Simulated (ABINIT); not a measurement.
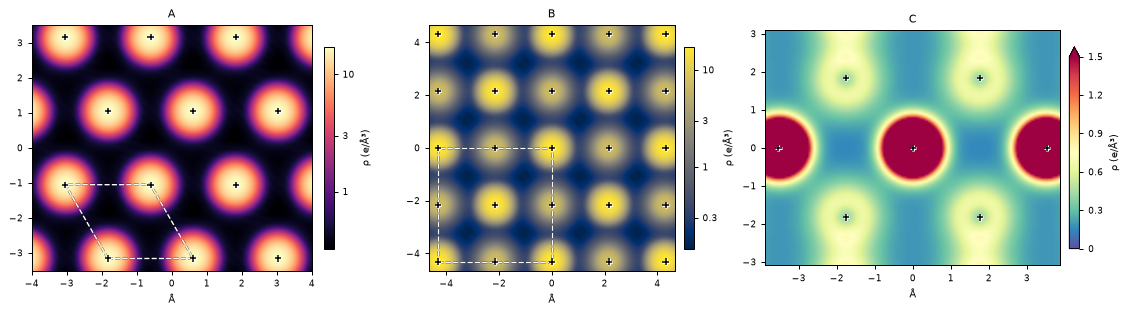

The valence electron density of 3 systems, each on a plane through atoms (crosses mark nuclei in the plane).

The calculation used Kohn-Sham DFT of a periodic cell, PBEsol, JTH PAW PBE v2.0 (ABINIT 10.8.3).

System 1: Fe, the (001) plane of the conventional cell. Space group P6₃/mmc; a cell that goes back to a database of computed crystals (as listed there, or changed since), not necessarily the ambient phase; computed pressure about −9 GPa in this cell; spin-polarised.

System 2: ZrB2, the (110) plane of the conventional cell. Space group P6/mmm; computed pressure about −4 GPa in this cell.

```
CELL_PARAMETERS angstrom
3.17000 0.00000 0.00000
-1.58500 2.74530 0.00000
0.00000 0.00000 3.53300
ATOMIC_POSITIONS crystal
Zr 0.00000 0.00000 0.00000
B 0.66667 0.33333 0.50000
B 0.33333 0.66667 0.50000
```

System 3: FeO, the (010) plane of the conventional cell. Space group Fm-3m; computed pressure about −9 GPa in this cell; spin-polarised.

Question: Which map belongs to which system?

Answer: Panel A is system 1, Fe: the plane holds Fe. Fe–Fe (2.43 Å): ρ is about 0.41 e/Å³ halfway. Panel B is system 3, FeO: the plane holds Fe and O. Fe–O (2.16 Å): ρ is about 0.41 e/Å³ halfway. Panel C is system 2, ZrB2: the plane holds Zr and B. Zr–B (2.54 Å): ρ at the midpoint is about 0.31 e/Å³.

Cost: 3 timed runs behind this (PBEsol single point; inputs of 2 to 3 atoms) needed 29 to 69 s of wall time each, on one thread of Arm Neoverse V1 or Arm Neoverse V2. Launch command: `abinit run.abi > log 2>&1`. The hosts were shared with other jobs, which can slow a run.
